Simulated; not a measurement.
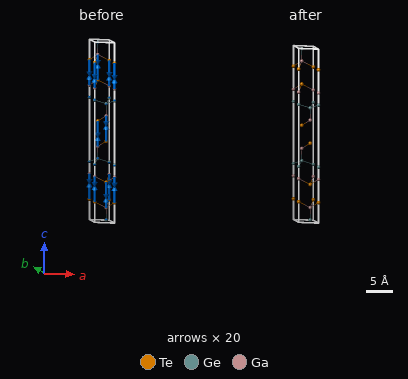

The structure of a crystal of GaGeTe (set up in R-3m) before (left) and after (right) a relaxation, at one scale. The blue arrows give the displacements (the part carried along by the change of the cell is left out), 20 times their true length.

Style: ball-and-stick. Shown: the conventional cell (3 times the calculation's cell), slightly off an axis. Lengths and directions refer to the drawn axes.

The run lets cell and atoms move.

Computed with an electronic-structure code, Kohn-Sham DFT of a periodic cell, PBE with D3(BJ)-ATM, built-in PAW.

The input:
```yaml
crystal:
  lattice:
    - [2.0360825463, 1.1755328062, 12.0049082522]
    - [-2.0360825463, 1.1755328062, 12.0049082522]
    - [0.0, -2.3510656124, 12.0049082522]
  atoms:
    - { symbol: Te, position: [0.88636525, 0.88636525, 0.88636525] }
    - { symbol: Te, position: [0.11363475, 0.11363475, 0.11363475] }
    - { symbol: Ge, position: [0.67776313, 0.67776313, 0.67776313] }
    - { symbol: Ge, position: [0.32223687, 0.32223687, 0.32223687] }
    - { symbol: Ga, position: [0.74540703, 0.74540703, 0.74540703] }
    - { symbol: Ga, position: [0.25459297, 0.25459297, 0.25459297] }
hamiltonian:
  xc: pbe
  pseudopotentials: { kind: paw }
  dispersion: d3bjatm
kpoints:
  mp_grid: { grid: [8, 8, 8] }
scf:
  occupations: { method: fermi_dirac, width: 0.05 }
output:
  forces: true
  stress: true
  eigenvalues: true
relax:
  f_tol: 0.01
  max_steps: 40
  cell: { stress_tol: 0.05 }
```

Launched with:
```bash
dft run input.yaml --threads 2 --pin off --max-ram 5632MiB --backend cpu --events-out ev --progress --plain --runs-dir out
```

Describe what moved and what it gained.

The energy falls by 34.5 meV per cell of the calculation in 4 accepted moves (5 points after the start). The largest force component goes from 0.21 to 0.0049 eV/Å. Pressure: 0.17 GPa at the start and 0.00 GPa at the end. At 1 point the geometry stayed and the basis and grid were re-selected for the new cell (energy shift of 1.1 meV per cell of the calculation at most each time). The largest moves relative to the cell, 0.17 Å, are those of Te atoms. By element the largest moves are Te 0.17 Å, Ga 0.11 Å, Ge 0.02 Å. The drawn cell changes as follows: a = b 4.072 → 4.074 Å (0.0 %), c 36.015 → 34.746 Å (−3.5 %); the volume changes by −3.5 %. Some distances before and after: Ga–Ge 2.436 → 2.446 Å, Ga–Te 2.666 → 2.675 Å. The space group stays R-3m (No. 166).

The run behind this (6 atoms in its input) took 97 s on 2 threads of Arm Neoverse V2, with a peak memory of 0.76 GiB. The host was shared with other jobs. The program was a development build.
